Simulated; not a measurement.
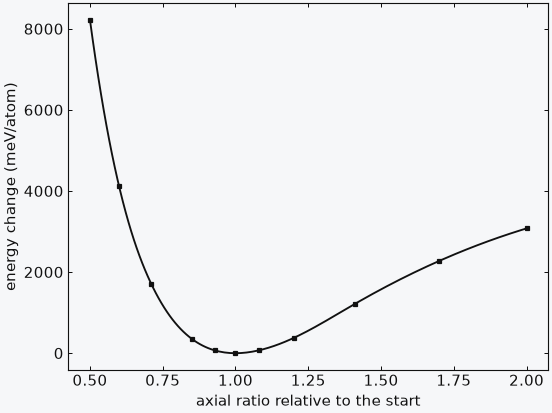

The picture above shows the energy change against relative axial ratio.

How it was computed, with an electronic-structure code: deformation of a crystal at fixed volume, lengths along the axis scaled against those across it, fractional coordinates fixed, by plane-wave density functional theory with PAW datasets, free energies less that of the undisturbed cell, pressure positive in compression; scalar-relativistic. Level: r2SCAN, no spin polarisation.

> For which of these solids was it computed?
A. Al₂O₃, R3m (No. 160), 9.0 Å³/atom, path axial
B. Si, Fd-3m (No. 227), 20.0 Å³/atom, path tetragonal
C. SiC, F-43m (No. 216), 10.3 Å³/atom, path trigonal

C, SiC: energy change from 0 meV/atom to 8222 meV/atom. The others give: Si, energy change from 0 meV/atom to 739 meV/atom; Al₂O₃, energy change from 0 meV/atom to 542 meV/atom.

For Al₂O₃, limits of the calculation: reference crystal is not relaxed; the atomic fractions, and in a volume scan the shape, are frozen while scaling, which makes layered, chain and framework solids too stiff.

For Si, limits of the calculation: gap closes along the scan on a mesh chosen for the insulator; reference crystal is not relaxed.

For SiC, limits of the calculation: atoms far too close at some points of the scan; gap closes along the scan on a mesh chosen for the insulator; reference crystal is not relaxed.

Timing: 33 of the runs behind this (r2SCAN single point; inputs of 2 to 5 atoms) took 1.6 to 39 s of wall time each (median 6.5 s), on one thread of various AMD EPYC and Intel Xeon processors. Launch command: `dft run input.yaml --threads 1 --pin off --max-ram 2560MiB --backend cpu --events-out ev --progress --plain --runs-dir out`. The hosts were shared with other jobs. The program was a development build.
